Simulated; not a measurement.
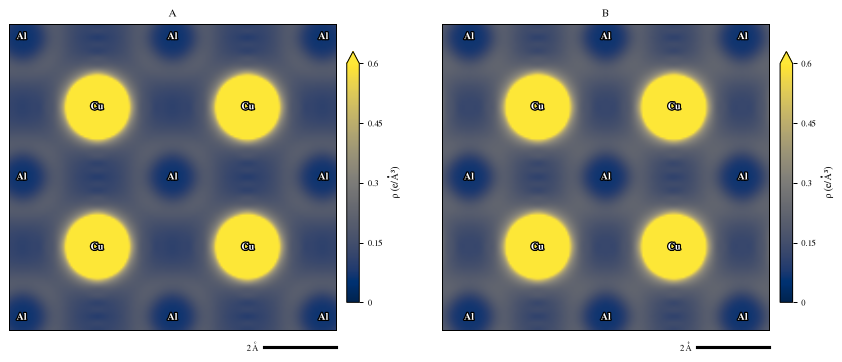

Al3Cu. The valence pseudo-density of two cells that differ in size and shape, on the (010) plane of each (indices in the axes of the calculation cell), at one length scale and on one colour scale; one has 14.4 and the other 15.8 Å³ an atom.

Method: DFT PBEsol, scalar-relativistic, plane waves, PAW.

**Which panel shows the smaller cell, and what does the compression change?**

Panel B is the smaller cell, by 9 % in volume. From the larger cell to the smaller, one Al–Cu contact goes from 2.86 to 2.72 Å, and the density at its midpoint from 0.19 to 0.23 e/Å³; the pressure goes from −6 to 2.7 GPa.

Run times: of two timed runs behind this (PBEsol single point), the shorter took 4.9 s of wall time and the longer 5.5 s, on one thread of AMD EPYC 9R45 (Zen 5). Shared hosts; development build.
